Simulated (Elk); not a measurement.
Band-structure calculation of Al$_{2}$Os (part 2 of 2)

Al$_{2}$Os (3 atoms in the cell); DFT, LDA (Perdew-Wang), all-electron APW+lo, non-relativistic limit (speed of light scaled up) (Elk 11.2.3 (patched build)); R·Gmax 7.5, 14×14×14 k-mesh. The structure derives from a Materials Project entry. It belongs to a series of runs on one base structure; here: speed of light scaled by 100.

Geometry of the input (Å; fractional positions):
```
-1.5777  1.5777  4.1513
1.5777  -1.5777  4.1513
1.5777  1.5777  -4.1513
Al 0.3387  0.3387  0.0000
Al 0.6613  0.6613  0.0000
Os 0.0000  0.0000  0.0000
```

### INFO.OUT, continued
```
Charges :
 core                        :    54.00000000
 valence                     :    48.00000000
 interstitial                :    4.804439622
 muffin-tins (core leakage)
  species : 1 (Al)
   atom 1                    :    11.09822087     (  0.1147638827E-02)
   atom 2                    :    11.09822087     (  0.1147638827E-02)
  species : 2 (Os)
   atom 1                    :    74.99911864     ( -0.9810173296E-06)
 total in muffin-tins        :    97.19556038
 total calculated charge     :    101.9977329
 total charge                :    102.0000000
 error                       :   0.2267114723E-02

Moments :
 interstitial                :  -0.9539316089E-30  0.9415340455E-30 -0.1587496207E-30
 muffin-tins
  species : 1 (Al)
   atom 1                    :   0.4531575902E-24  0.1370186906E-25   0.000000000
   atom 2                    :   0.4531575902E-24  0.1370186906E-25  0.4168305706E-40
  species : 2 (Os)
   atom 1                    :  -0.9965182991E-26 -0.3440053152E-25  0.1512454553E-25
 total in muffin-tins        :   0.8963499975E-24 -0.6996793389E-26  0.1512454553E-25
 total moment                :   0.8963490435E-24 -0.6995851855E-26  0.1512438678E-25

RMS change in Kohn-Sham potential (target) :   0.2494448901E-07 (  0.1000000000E-05)
Absolute change in total energy (target)   :   0.2379478246E-05 (  0.1000000000E-04)

Convergence targets achieved

┌──────────────────┐
│ Loop number : 17 │
└──────────────────┘

Energies :
 Fermi                       :     0.39558221024137
 sum of occupied eigenvalues :     -10055.352471913
 electron kinetic            :      16763.034307504
 core electron kinetic       :      15875.197758840
 Coulomb                     :     -33184.525708140
 Coulomb potential           :     -26356.310210561
 nuclear-nuclear             :     -1519.9826550004
 electron-nuclear            :     -37002.469480175
 Hartree                     :      5337.9264270349
 Madelung                    :     -20006.370602860
 xc potential                :     -462.07656885606
 xc effective B-field        :     0.34669959458644E-25
 external B-field            :      0.0000000000000
 exchange                    :     -338.48397076324
 correlation                 :     -9.8550840139608
 electron entropic           :    -0.15079559117625E-03
 total energy                :     -16769.830606209
 (external B-field energy excluded from total)

Charges :
 core                        :    54.00000000
 valence                     :    48.00000000
 interstitial                :    4.804439610
 muffin-tins (core leakage)
  species : 1 (Al)
   atom 1                    :    11.09822084     (  0.1147638808E-02)
   atom 2                    :    11.09822084     (  0.1147638808E-02)
  species : 2 (Os)
   atom 1                    :    74.99911870     ( -0.9810181041E-06)
 total in muffin-tins        :    97.19556039
 total calculated charge     :    101.9977329
 total charge                :    102.0000000
 error                       :   0.2267114675E-02

Moments :
 interstitial                :  -0.1429530931E-30  0.1981582020E-30 -0.2965228111E-30
 muffin-tins
  species : 1 (Al)
   atom 1                    :   0.4413410163E-25  0.3487096742E-26   0.000000000
   atom 2                    :   0.4413410163E-25  0.3487096742E-26  0.4251808740E-41
  species : 2 (Os)
   atom 1                    :  -0.1350752351E-25 -0.1818277160E-25  0.4647801973E-25
 total in muffin-tins        :   0.7476067975E-25 -0.1120857812E-25  0.4647801973E-25
 total moment                :   0.7476053680E-25 -0.1120837996E-25  0.4647772320E-25

┌──────────────────────────────┐
│ Self-consistent loop stopped │
└──────────────────────────────┘

Warning : core states of species 1 leak from the muffin-tin :   0.1147638808E-02

Wrote STATE.OUT
```

### File EVALCORE.OUT
```
Species :    1 (Al), atom :    1
 n =  1, l =  0, k =  1 :   -54.55037997
 n =  2, l =  0, k =  1 :   -3.338069116

Species :    1 (Al), atom :    2
 n =  1, l =  0, k =  1 :   -54.55037997
 n =  2, l =  0, k =  1 :   -3.338069116

Species :    2 (Os), atom :    1
 n =  1, l =  0, k =  1 :   -2474.585130
 n =  2, l =  0, k =  1 :   -408.8552725
 n =  2, l =  1, k =  1 :   -392.4864762
 n =  2, l =  1, k =  2 :   -392.4819111
 n =  3, l =  0, k =  1 :   -93.83081269
 n =  3, l =  1, k =  1 :   -86.16639732
 n =  3, l =  1, k =  2 :   -86.16541678
 n =  3, l =  2, k =  2 :   -71.82548155
 n =  3, l =  2, k =  3 :   -71.82522028
 n =  4, l =  0, k =  1 :   -18.69074430
 n =  4, l =  1, k =  1 :   -15.44782871
 n =  4, l =  1, k =  2 :   -15.44760245
 n =  4, l =  2, k =  2 :   -9.503988732
 n =  4, l =  2, k =  3 :   -9.503936606
```

### File EFG.OUT
```
(electric field gradient tensor is in Cartesian coordinates)


Species :    1 (Al), atom :    1

 EFG tensor :
 -0.8980405950E-01 -0.5730642443E-16  0.1639547959E-16
 -0.5730642443E-16 -0.8980405950E-01 -0.1788206565E-16
  0.1639547959E-16 -0.1788206565E-16  0.1796081190
 trace :   0.9159339953E-15
 eigenvalues :
 -0.8980405950E-01 -0.8980405950E-01  0.1796081190


Species :    1 (Al), atom :    2

 EFG tensor :
 -0.8980405950E-01 -0.5827639459E-16  0.1381874263E-16
 -0.5827639459E-16 -0.8980405950E-01 -0.1963316800E-16
  0.1381874263E-16 -0.1963316800E-16  0.1796081190
 trace :  -0.4440892099E-15
 eigenvalues :
 -0.8980405950E-01 -0.8980405950E-01  0.1796081190


Species :    2 (Os), atom :    1

 EFG tensor :
  -1.028163233      0.5680470783E-16 -0.2157852237E-15
  0.5680470783E-16  -1.028163233     -0.5923752450E-16
 -0.2157852237E-15 -0.5923752450E-16   2.056326466
 trace :   0.2797762022E-13
 eigenvalues :
  -1.028163233      -1.028163233       2.056326466
```

### File LINENGY.OUT
```
Species : 1 (Al), atom : 1
 APW functions :
  l = 0, energy derivative = 0 :   0.1500000000
  l = 1, energy derivative = 0 :   0.1500000000
  l = 2, energy derivative = 0 :   0.1500000000
  l = 3, energy derivative = 0 :   0.1500000000
  l = 4, energy derivative = 0 :   0.1500000000
  l = 5, energy derivative = 0 :   0.1500000000
  l = 6, energy derivative = 0 :   0.1500000000
  l = 7, energy derivative = 0 :   0.1500000000
  l = 8, energy derivative = 0 :   0.1500000000
 local-orbital functions :
  l.o. = 1, l = 0, energy derivative = 0 :   0.1500000000
  l.o. = 1, l = 0, energy derivative = 1 :   0.1500000000
  l.o. = 2, l = 1, energy derivative = 0 :   0.1500000000
  l.o. = 2, l = 1, energy derivative = 1 :   0.1500000000
  l.o. = 3, l = 1, energy derivative = 0 :   0.1500000000
  l.o. = 3, l = 1, energy derivative = 0 :   -1.966671921
  l.o. = 4, l = 2, energy derivative = 0 :   0.3000000000
  l.o. = 4, l = 2, energy derivative = 1 :   0.3000000000
  l.o. = 5, l = 1, energy derivative = 0 :   0.1500000000
  l.o. = 5, l = 1, energy derivative = 1 :   0.1500000000
  l.o. = 5, l = 1, energy derivative = 2 :   0.1500000000
  l.o. = 6, l = 2, energy derivative = 0 :   0.3000000000
  l.o. = 6, l = 2, energy derivative = 1 :   0.3000000000
  l.o. = 6, l = 2, energy derivative = 2 :   0.3000000000

Species : 1 (Al), atom : 2
 APW functions :
  l = 0, energy derivative = 0 :   0.1500000000
  l = 1, energy derivative = 0 :   0.1500000000
  l = 2, energy derivative = 0 :   0.1500000000
  l = 3, energy derivative = 0 :   0.1500000000
  l = 4, energy derivative = 0 :   0.1500000000
  l = 5, energy derivative = 0 :   0.1500000000
  l = 6, energy derivative = 0 :   0.1500000000
  l = 7, energy derivative = 0 :   0.1500000000
  l = 8, energy derivative = 0 :   0.1500000000
 local-orbital functions :
  l.o. = 1, l = 0, energy derivative = 0 :   0.1500000000
  l.o. = 1, l = 0, energy derivative = 1 :   0.1500000000
  l.o. = 2, l = 1, energy derivative = 0 :   0.1500000000
  l.o. = 2, l = 1, energy derivative = 1 :   0.1500000000
  l.o. = 3, l = 1, energy derivative = 0 :   0.1500000000
  l.o. = 3, l = 1, energy derivative = 0 :   -1.966671921
  l.o. = 4, l = 2, energy derivative = 0 :   0.3000000000
  l.o. = 4, l = 2, energy derivative = 1 :   0.3000000000
  l.o. = 5, l = 1, energy derivative = 0 :   0.1500000000
  l.o. = 5, l = 1, energy derivative = 1 :   0.1500000000
  l.o. = 5, l = 1, energy derivative = 2 :   0.1500000000
  l.o. = 6, l = 2, energy derivative = 0 :   0.3000000000
  l.o. = 6, l = 2, energy derivative = 1 :   0.3000000000
  l.o. = 6, l = 2, energy derivative = 2 :   0.3000000000

Species : 2 (Os), atom : 1
 APW functions :
  l = 0, energy derivative = 0 :   0.1500000000
  l = 1, energy derivative = 0 :   0.1500000000
  l = 2, energy derivative = 0 :   0.1500000000
  l = 3, energy derivative = 0 :   0.1500000000
  l = 4, energy derivative = 0 :   0.1500000000
  l = 5, energy derivative = 0 :   0.1500000000
  l = 6, energy derivative = 0 :   0.1500000000
  l = 7, energy derivative = 0 :   0.1500000000
  l = 8, energy derivative = 0 :   0.1500000000
 local-orbital functions :
  l.o. = 1, l = 0, energy derivative = 0 :   0.1500000000
  l.o. = 1, l = 0, energy derivative = 1 :   0.1500000000
  l.o. = 2, l = 1, energy derivative = 0 :   0.1500000000
  l.o. = 2, l = 1, energy derivative = 1 :   0.1500000000
  l.o. = 3, l = 2, energy derivative = 0 :   0.1500000000
  l.o. = 3, l = 2, energy derivative = 1 :   0.1500000000
  l.o. = 4, l = 3, energy derivative = 0 :   0.1500000000
  l.o. = 4, l = 3, energy derivative = 1 :   0.1500000000
  l.o. = 5, l = 3, energy derivative = 0 :   0.1500000000
  l.o. = 5, l = 3, energy derivative = 0 :   -1.649322050
  l.o. = 6, l = 0, energy derivative = 0 :   0.1500000000
  l.o. = 6, l = 0, energy derivative = 0 :   -2.073626430
  l.o. = 7, l = 1, energy derivative = 0 :   0.1500000000
  l.o. = 7, l = 1, energy derivative = 0 :   -1.097534177
  l.o. = 8, l = 2, energy derivative = 0 :   0.1500000000
  l.o. = 8, l = 2, energy derivative = 0 :   0.3967727920
  l.o. = 9, l = 3, energy derivative = 0 :   0.1500000000
  l.o. = 9, l = 3, energy derivative = 1 :   0.1500000000
  l.o. = 9, l = 3, energy derivative = 2 :   0.1500000000
```

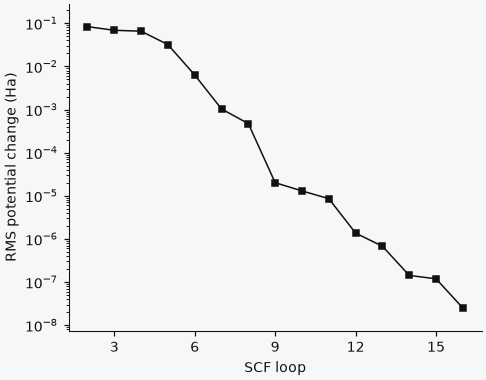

**Figure 1.** Convergence of the self-consistent field: RMS potential change against the SCF loop. The residual falls at every step.

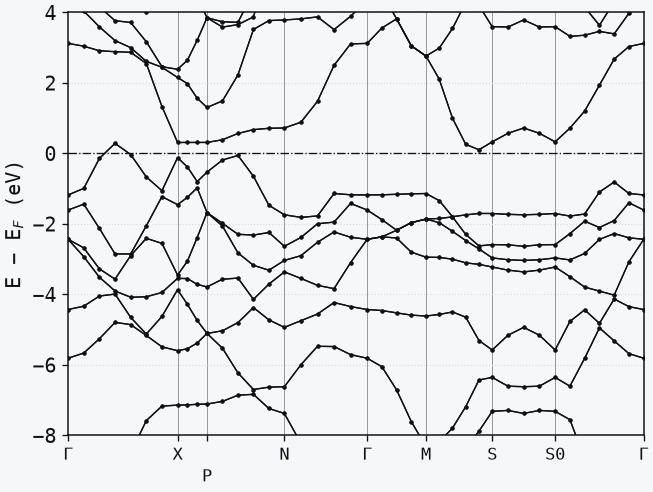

**Figure 2.** Band structure along Γ–X–P–N–Γ–M–S–S0–Γ, with energies from the Fermi level. Bands cross the Fermi level: a metal at this level of theory.

### Summary

```tsv
quantity	value
outcome	converged
space group (tolerance 0.01 Å)	I4/mmm (139)
total energy	−16769.830606 hartree
Fermi energy	0.395582 hartree
electronic character	metal
hardware	1 thread of Arm Neoverse V1, 24 GiB of memory available, shared host
wall time	13 min
peak memory	0.21 GiB
```

### Notes

The program warns: spin-orbit splittings by the second variation are low, by 9 per cent in xenon's p shell and 22 in radon's: local-orbitals by j (lorbdm 7 and 8, zora) mend levels alone; core states of species 1 leak from the muffin-tin.
